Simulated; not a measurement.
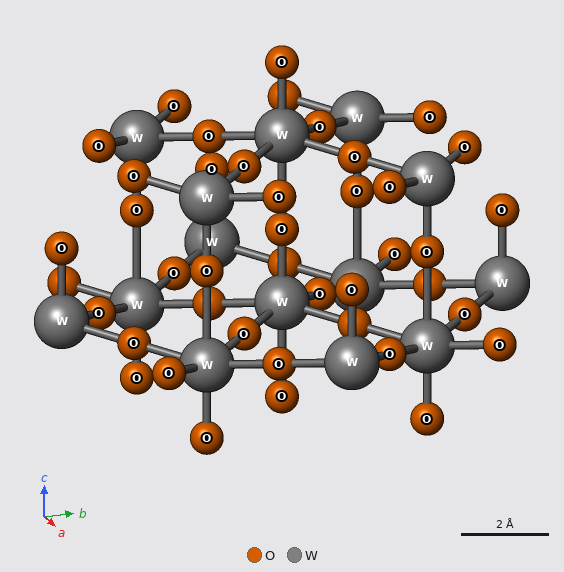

Starting structure of a slab of composition WO3 (cut from the P4/nmm phase). The picture is a ball-and-stick view of the atoms within 5.8 Å of the atom that moves most (axes of the cell of the calculation, outlined in the plane, without the vacuum (origin shifted)), seen slightly off an axis.

Case: (0 0 1) slab, atoms relaxed. The slab is the (0 0 1) face of WO3.

Method: DFT PBE, scalar-relativistic, plane waves, PAW.

Input file:
```yaml
crystal:
  lattice:
    - [5.3429800197, 0.0, 0.0]
    - [0.0, 5.3429800197, 0.0]
    - [0.0, 0.0, 25.3320225125]
  atoms:
    - { symbol: O, position: [0.5, 0.0, 0.296067951] }
    - { symbol: O, position: [0.0, 0.5, 0.2976450751] }
    - { symbol: W, position: [0.5, 0.0, 0.3652182469] }
    - { symbol: O, position: [0.75, 0.25, 0.376096058] }
    - { symbol: O, position: [0.25, 0.25, 0.376096058] }
    - { symbol: O, position: [0.25, 0.75, 0.376096058] }
    - { symbol: O, position: [0.75, 0.75, 0.376096058] }
    - { symbol: W, position: [0.0, 0.5, 0.3869738692] }
    - { symbol: O, position: [0.5, 0.0, 0.4545470409] }
    - { symbol: O, position: [0.0, 0.5, 0.456124165] }
    - { symbol: W, position: [0.5, 0.0, 0.5236973368] }
    - { symbol: O, position: [0.75, 0.25, 0.5345751479] }
    - { symbol: O, position: [0.25, 0.25, 0.5345751479] }
    - { symbol: O, position: [0.25, 0.75, 0.5345751479] }
    - { symbol: O, position: [0.75, 0.75, 0.5345751479] }
    - { symbol: W, position: [0.0, 0.5, 0.5454529591] }
    - { symbol: O, position: [0.5, 0.0, 0.6130261308] }
    - { symbol: O, position: [0.0, 0.5, 0.614603255] }
    - { symbol: W, position: [0.5, 0.0, 0.6821764267] }
    - { symbol: O, position: [0.75, 0.25, 0.6930542379] }
    - { symbol: O, position: [0.25, 0.25, 0.6930542379] }
    - { symbol: O, position: [0.25, 0.75, 0.6930542379] }
    - { symbol: O, position: [0.75, 0.75, 0.6930542379] }
    - { symbol: W, position: [0.0, 0.5, 0.703932049] }
basis:
  ecutwfc: 420
kpoints:
  mp_grid: { grid: [5, 5, 1] }
hamiltonian:
  xc: pbe
scf:
  occupations: { method: gaussian, width: 0.05 }
output:
  forces: true
  eigenvalues: true
  write_density: true
  write_potential: true
  elf: true
  volumetric_format: npy
relax:
  adjacent_minimum: "off"
  f_tol: 0.02
  max_steps: 60
efield:
  axis: 3
  dipole_correction: true
  ramp_width: 0.04
```

Run as
```bash
dft run input.yaml --threads 2 --pin off --max-ram 5120MiB --backend cpu --events-out ev --progress --plain --runs-dir out
```

**What does the optimiser find from here?**

W8 moves most relative to the layer's centre: 0.92 Å along the normal (−c). Largest moves by element: W 0.92 Å, O 0.50 Å. The cell stays as it was. Among the contacts that change: W8–O10 1.752 → 2.698 Å, W16–O18 1.752 → 2.644 Å, O2–W8 2.263 → 1.691 Å, O10–W16 2.263 → 1.706 Å. Near contacts open, among them: W16–O18 (1.75 → 2.64 Å), W8–O10 (1.75 → 2.70 Å). Among the angles between lasting bonds that change: W3–O5–W8 180.0° → 156.9°, W11–O15–W16 180.0° → 158.1°, O2–W8–O4 81.7° → 101.6°. The energy falls by 7.886 eV per cell of the calculation in 10 accepted moves (11 points after the start). The largest force component goes from 4 to 0.0073 eV/Å. 1 step only repeated the SCF at the same geometry.

History of the run:

| step | E − E(0), meV/atom | largest force component, eV/Å | note |
| --- | --- | --- | --- |
| 0 | 0.00 | 4.0206 |  |
| 1 | -64.76 | 4.1526 |  |
| 2 | -140.49 | 5.1649 |  |
| 3 | -202.96 | 7.6423 |  |
| 4 | -270.56 | 5.9245 |  |
| 5 | -310.34 | 2.8672 |  |
| 6 | -324.59 | 0.8141 |  |
| 7 | -327.13 | 0.0615 |  |
| 8 | -327.66 | 1.1172 |  |
| 9 | -328.57 | 0.0540 |  |
| 10 | -328.57 | 0.0531 | same geometry, SCF repeated |
| 11 | -328.58 | 0.0073 |  |

After the run, drawn alike:

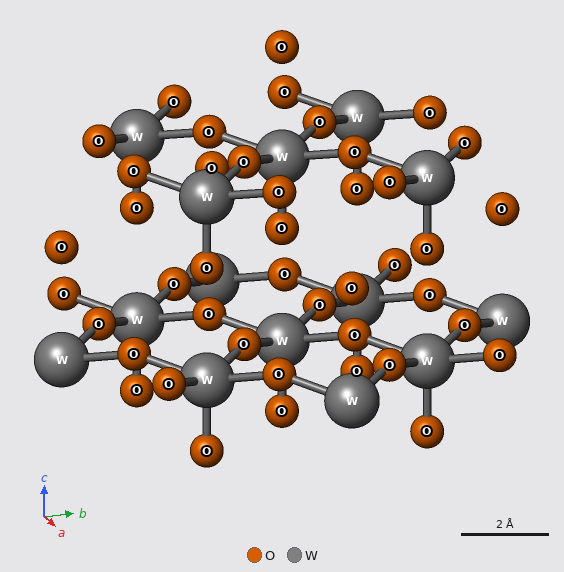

The PBE relaxation behind this (24 atoms in its input) took 14 min (wall time) on 2 threads of Arm Neoverse V1, with a peak memory of 1.4 GiB. The host was shared, so the time is rough. The program was a development build.
